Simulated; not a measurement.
# Al (Im-3m): further runs

One crystal, Al, is run at these levels: PBE; tasks: single point.

Everything below comes from runs of the program. Logs are shortened: lines on timing, memory, paths and dates and some standing lists are left out, and cuts for length are marked.

### 1 The crystal as given

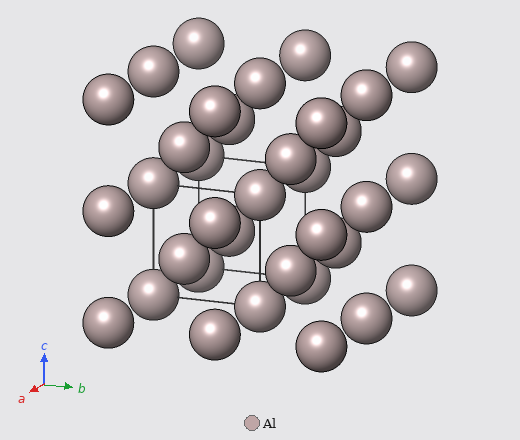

The structure, seen slightly off an axis (aluminium light grey).

This isn't the form of Al at room conditions, which is fcc.

### 2 Single point, PBE

input.yaml reads:

```yaml
crystal:
  lattice:
    - [-1.59121869, 1.59121869, 1.59121869]
    - [1.59121869, -1.59121869, 1.59121869]
    - [1.59121869, 1.59121869, -1.59121869]
  atoms:
    - { symbol: Al, position: [0.0, 0.0, 0.0] }
hamiltonian:
  xc: pbe
  pseudopotentials: { kind: paw }
kpoints:
  mp_grid: { grid: [12, 12, 12] }
scf:
  occupations: { method: gaussian, width: 0.014 }
output:
  forces: true
  stress: true
  eigenvalues: true
```

Potentials or basis: built-in PAW.

The run is started by

```sh
$ dft run input.yaml --threads 2 --pin off --max-ram 5632MiB --backend cpu --events-out ev --progress --plain --runs-dir out
```

Output:

```text
Warning: RAYON_NUM_THREADS=2 ignored (pool sized by the plan → 2); use --threads N
Engine: dft, aarch64-unknown-linux-gnu
Pseudopotentials: kind: paw
Pseudopotential: Al, paw, valence charge 3, recommended cutoff 420 eV (normal), Al.paw
Functional definition: PBE
  parameter kappa = 0.804
  parameter beta = 0.06672455060314922
  exchange = pbe_x(kappa = kappa, mu = beta*pi^2/3)
  correlation = pbe_c(beta = beta)
Crystal: 1 atoms, lattice volume = 16.116 Å³
Basis set: ecut = 420 eV, 321 PW (Γ), exchange–correlation on 40×40×40 points (8 copies of the dense FFT grid, shifted against one another)
Bands: 6, of which v1, the nominal top of the filled ones, is band 2 counted from 1 (1 counted from 0)
Symmetry: 48 space group operations
Space group: Im-3m (ITA 229), of the structure as read, at distance tolerance 2.5e-5 Å
k-points: 72 of 1728
Non-local potential: Al, projectors of the file, l = 0: 2, l = 1: 2, l = 2: 1
PAW form: soft (Blöchl's): semilocal exchange-correlation on the pseudo side does not see the compensation charge
PAW one-centre angular grid: Al, 110 points (default); XC on 64 Gauss nodes
Initial density: superposition of atomic densities (neutral atoms: chi_scale 0, normalization atom), corrected by the library's trained network
Initial wavefunctions: pseudopotential atomic-orbital guess
Functional: x = pbe(κ = 0.804, μ = 0.2195149727645171), c = pbe(β = 0.06672455060314922)
SCF iter   1: F=—  HF=-537.392281 eV  |F-HF|=—  |Δ(HF+E_count)|=         —  Δρ=5.11e-4  dr2=2.20e-5  ethr=1.77e-3  ⟨swp⟩=4.9  Hψ=3904  notcnv=0
preconditioner: auto → none  [insulator: Δε(μ)=0.059 eV  Ē_g=13.433 eV  σ=0.014 eV  W_gap=0.71  n_scr=0 (ndim 8)  ℏωp=16.0 eV  f_vac=0.000  D(μ)=0.96/eV (n_scr^D=12)  ε∞_Penn≈2.4]
SCF iter   2: F=—  HF=-537.392286 eV  |F-HF|=—  |Δ(HF+E_count)|=   4.92e-6  Δρ=2.53e-4  dr2=5.26e-6  ethr=7.33e-7  ⟨swp⟩=1.9  Hψ=1155  notcnv=0  defer=6
iter 3 did not close the SCF: its close was put off for the readings that it lacked (scf_convergence_deferred on its scf_iter line)
SCF iter   3: F=-537.392290 eV  HF=-537.392290 eV  |F-HF|=1.71e-9  |Δ(HF+E_count)|=   3.96e-6  Δρ=9.33e-6  dr2=9.93e-9  ethr=1.75e-7  ⟨swp⟩=2.0  Hψ=516  notcnv=0  defer=6
iter 4 did not close the SCF: its close was put off for the readings that it lacked (scf_convergence_deferred on its scf_iter line)
SCF iter   4: F=-537.392290 eV  HF=-537.392290 eV  |F-HF|=6.42e-10  |Δ(HF+E_count)|=   1.75e-9  Δρ=3.15e-6  dr2=6.18e-10  ethr=3.31e-10  ⟨swp⟩=1.3  Hψ=429  notcnv=0  defer=6
iter 5 did not close the SCF: its close was put off for the readings that it lacked (scf_convergence_deferred on its scf_iter line)
SCF iter   5: F=-537.392290 eV  HF=-537.392290 eV  |F-HF|=3.41e-13  |Δ(HF+E_count)|=  6.95e-10  Δρ=4.98e-8  dr2=1.18e-13  ethr=2.06e-11  ⟨swp⟩=2.0  Hψ=517  notcnv=0  defer=6
SCF iter   6: F=-537.392290 eV  HF=-537.392290 eV  |F-HF|=3.41e-13  |Δ(HF+E_count)|=  9.09e-13  Δρ=2.62e-9  dr2=7.85e-16  ethr=1.00e-12  ⟨swp⟩=2.1  Hψ=1476  notcnv=0
SCF 1 converged in 6 iterations: F = -537.392290 eV  dr2 = 7.85e-16
SCF converged after 6 iterations
Free energy (F): -537.392290 eV
Harris-Foulkes:  -537.392290 eV  (|F-HF|=3.41e-13)
Internal energy: -537.392195 eV  (E = F + TS)
E sigma→0 (E₀):  -537.392243 eV
Entropy (-TS):   -0.000094 eV (-0.094 meV/atom)
Fermi energy:    8.185428 eV
--- Per-component energies (eV) ---
  E_band       = 11.197202
  E_kinetic    = 23.059749
  E_local      = 10.292970  (includes V_loc(G=0)·N_el)
  E_nonlocal   = 10.555645
  E_hartree    = 0.069359
  E_xc         = -39.886773
  E_vxc        = -29.143446  (∫ρ·V_xc dr)
  E_paw        = -467.383798  (= ΣΔE_a)
  E_vpaw       = -3.706431  (= ΣTr[D̂ρ^β])
  E_aug_tail   = -0.000002  (compensation charges beyond the density's cutoff)
  E_ewald      = -74.099344
  E_smearing   = -0.000094  (= −TS)
  E_closure    = 0.000000  (closes the sum)
  Σ components = -537.392290   (vs F -537.392290, Δ=0.00e0)
--- Forces (eV/Å), atoms counted from 1 ---
  atom   1  Al    -0.00000000     0.00000000     0.00000000
  max |Σ_I F_I| component: 3.08e-32 eV/Å
--- Stress (GPa, compression-positive) ---
        3.885584      -0.000000       0.000000
        0.000000       3.885584       0.000000
        0.000000      -0.000000       3.885584
  P = ⅓ Tr σ = 3.8856 GPa (38.856 kbar)
--- Band table (eV; the first three rows and the last of 72) ---
  k-point 0: bands = ["-3.0959", "21.4880", "21.4880", "21.4880", "23.2490", "23.2490"]
  k-point 1: bands = ["-2.8931", "19.3858", "20.3972", "20.7403", "22.3972", "23.3587"]
  k-point 2: bands = ["-2.2863", "15.9498", "19.0387", "19.3891", "21.0501", "22.2079"]
  k-point 71: bands = ["10.1050", "10.1050", "10.1050", "11.1219", "11.1219", "14.0707"]
```

Wall time 0.38 s (2 threads of Arm Neoverse V2, shared host); peak memory 0.23 GiB.

What came out:

```
Free energy            : -537.3923 eV
Pressure               : 3.9 GPa
Band gap on the k mesh : none (metal or under the smearing width)
```

### 3 Single point, PBE

input.yaml: that of step 2 with these lines changed.

```diff
@@ -13,3 +13,3 @@
 scf:
-  occupations: { method: gaussian, width: 0.014 }
+  occupations: { method: gaussian, width: 0.015 }
 output:
```

Potentials or basis: built-in PAW.

The run is started by

```sh
$ dft run input.yaml --threads 2 --pin off --max-ram 5632MiB --backend cpu --events-out ev --progress --plain --runs-dir out
```

Output:

```text
Warning: RAYON_NUM_THREADS=2 ignored (pool sized by the plan → 2); use --threads N
[... 8 set-up lines as earlier in the session ...]
Crystal: 1 atoms, lattice volume = 16.116 Å³
Basis set: ecut = 420 eV, 321 PW (Γ), exchange–correlation on 40×40×40 points (8 copies of the dense FFT grid, shifted against one another)
Bands: 6, of which v1, the nominal top of the filled ones, is band 2 counted from 1 (1 counted from 0)
[... 2 set-up lines as earlier in the session ...]
k-points: 72 of 1728
[... 6 set-up lines as earlier in the session ...]
[... 19 lines left out ...]
--- Per-component energies (eV) ---
  E_band       = 11.197202
  E_kinetic    = 23.059749
  E_local      = 10.292970  (includes V_loc(G=0)·N_el)
  E_nonlocal   = 10.555645
  E_hartree    = 0.069359
  E_xc         = -39.886773
  E_vxc        = -29.143446  (∫ρ·V_xc dr)
  E_paw        = -467.383798  (= ΣΔE_a)
  E_vpaw       = -3.706431  (= ΣTr[D̂ρ^β])
  E_aug_tail   = -0.000002  (compensation charges beyond the density's cutoff)
  E_ewald      = -74.099344
  E_smearing   = -0.000101  (= −TS)
  E_closure    = -0.000000  (closes the sum)
  Σ components = -537.392297   (vs F -537.392297, Δ=0.00e0)
--- Forces (eV/Å), atoms counted from 1 ---
  atom   1  Al    -0.00000000    -0.00000000     0.00000000
  max |Σ_I F_I| component: 8.99e-33 eV/Å
--- Stress (GPa, compression-positive) ---
        3.885583       0.000000       0.000000
        0.000000       3.885583      -0.000000
       -0.000000       0.000000       3.885583
  P = ⅓ Tr σ = 3.8856 GPa (38.856 kbar)
--- Band table (eV; the first three rows and the last of 72) ---
  k-point 0: bands = ["-3.0959", "21.4880", "21.4880", "21.4880", "23.2490", "23.2490"]
  k-point 1: bands = ["-2.8931", "19.3858", "20.3972", "20.7403", "22.3972", "23.3587"]
  k-point 2: bands = ["-2.2863", "15.9498", "19.0387", "19.3891", "21.0501", "22.2079"]
  k-point 71: bands = ["10.1050", "10.1050", "10.1050", "11.1219", "11.1219", "14.0707"]
```

It took 0.34 s on 2 threads of Arm Neoverse V2, shared host; peak memory 0.24 GiB.

What came out:

```yaml
Free_energy: -537.3923 eV
Pressure: 3.9 GPa
Band_gap_on_the_k_mesh: none (metal or under the smearing width)
```

Levels at points of the mesh, in eV from the Fermi level:
```
              k point  band 1  band 2  band 3  band 4  band 5
   (0.00, 0.00, 0.00)  -11.28   13.30   13.30   13.30   15.06
  (0.00, 0.00, -0.50)   -4.39   -3.88    8.28    8.36   10.16
(-0.50, -0.50, -0.50)    1.92    1.92    1.92    2.94    2.94
```

### 4 Single point, PBE

input.yaml: that of step 3 with these lines changed.

```diff
@@ -13,3 +13,3 @@
 scf:
-  occupations: { method: gaussian, width: 0.015 }
+  occupations: { method: gaussian, width: 0.016 }
 output:
```

The run is started by

```sh
$ dft run input.yaml --threads 2 --pin off --max-ram 5632MiB --backend cpu --events-out ev --progress --plain --runs-dir out
```

It took 0.32 s on 2 threads of Arm Neoverse V2, shared host; peak memory 0.24 GiB.

The run converged. Its results:

```yaml
Free_energy: -537.3923 eV
Pressure: 3.9 GPa
Band_gap_on_the_k_mesh: none (metal or under the smearing width)
```

Levels at points of the mesh, in eV from the Fermi level:
```tsv
k point	band 1	band 2	band 3	band 4	band 5	band 6
(0.00, 0.00, 0.00)	-11.28	13.30	13.30	13.30	15.06	15.06
(0.00, 0.00, -0.50)	-4.39	-3.88	8.28	8.36	10.16	11.59
(-0.50, -0.50, -0.50)	1.92	1.92	1.92	2.94	2.94	5.89
```

### 5 The runs side by side

```tsv
smearing	gap on the mesh (eV)	pressure (GPa)
gaussian 0.014 eV	none	3.9
gaussian 0.015 eV	none	3.9
gaussian 0.016 eV	none	3.9
```

Alike in all rows: task single point; level PBE; potentials or basis built-in PAW; no spin polarisation; cell as given; k mesh 12 × 12 × 12; cutoff (eV) 420.

Every run on the cell as given and a fine mesh finds a metal.

Absolute energies hang on the potentials; compare differences alone.
